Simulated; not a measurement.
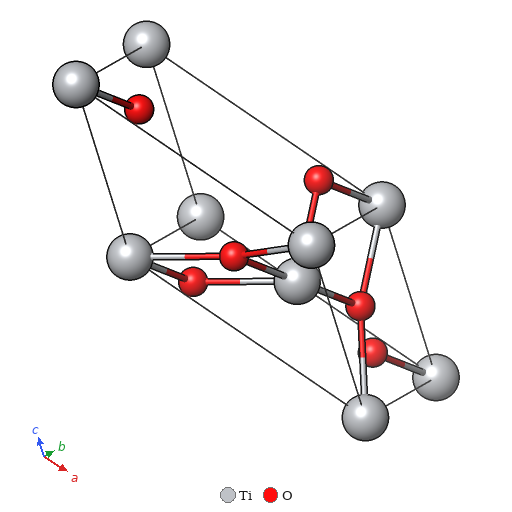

System: V on Ti in TiO₂. The picture shows the cell.

The given structure:
```xyz
6
Lattice="-1.8996 1.8996 4.8489 1.8996 -1.8996 4.8489 1.8996 1.8996 -4.8489" Properties=species:S:1:pos:R:3 pbc="T T T"
Ti    0.0000    0.0000    0.0000
Ti    0.0000    1.8996    2.4245
O     0.0000    1.8996    4.4270
O     0.0000    0.0000    2.0026
O     0.0000    1.8996    0.4219
O     0.0000    0.0000    7.6952
```

Method: plane-wave DFT with PAW datasets, no spin-orbit coupling: charge states of a defect in a supercell, each relaxed, energies with the Fermi level at the host's valence band top, point-charge and alignment terms added, levels over that top; states with a carrier in a band of the host get no energy and no level, and a charge is named only where none of them lies lower; host gap over the whole zone. Level: PBE.

host atoms in supercell 30; wave cutoff 420 eV; k mesh 2×2×2; k shift (0.5, 0.5, 0.5) (mesh steps); xc grid 2; gaussian smearing 0.02 eV; start displacement 0 Å; electrons started on no chosen atoms; host gap 2.124 eV.

Predict the formation energy of each charge state against the Fermi level.

The stable charge changes at 1.92 eV (+1/0) above the valence band top. Of the charges run, the lowest is +1 at the valence band top, +1 at mid-gap and 0 at the conduction band bottom, 2.12 eV higher. With the Fermi level at mid-gap the formation energy is 1.6 eV against the elements' standard states.

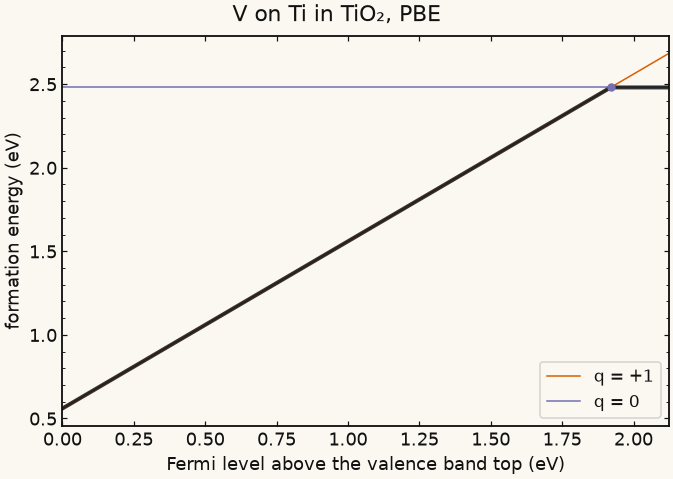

The thick line follows the lowest charge state; the axis spans the host's computed gap.

Limits of the calculation: net starting moment lost; no random start, atoms held to the supercell's symmetry; small supercell.

Wall times with 30 atoms in the input: PBE single point, 3.3 s; PBE relaxation (2 runs), 66 to 67 s each. They ran on 8 threads of Arm Neoverse V1. Launch command: `dft run input.yaml --threads 8 --pin off --max-ram 16384MiB --backend cpu --events-out ev --progress --plain --runs-dir out`. The times give a sense of scale, and aren't a controlled comparison. The machines were shared, and the program was a development build.
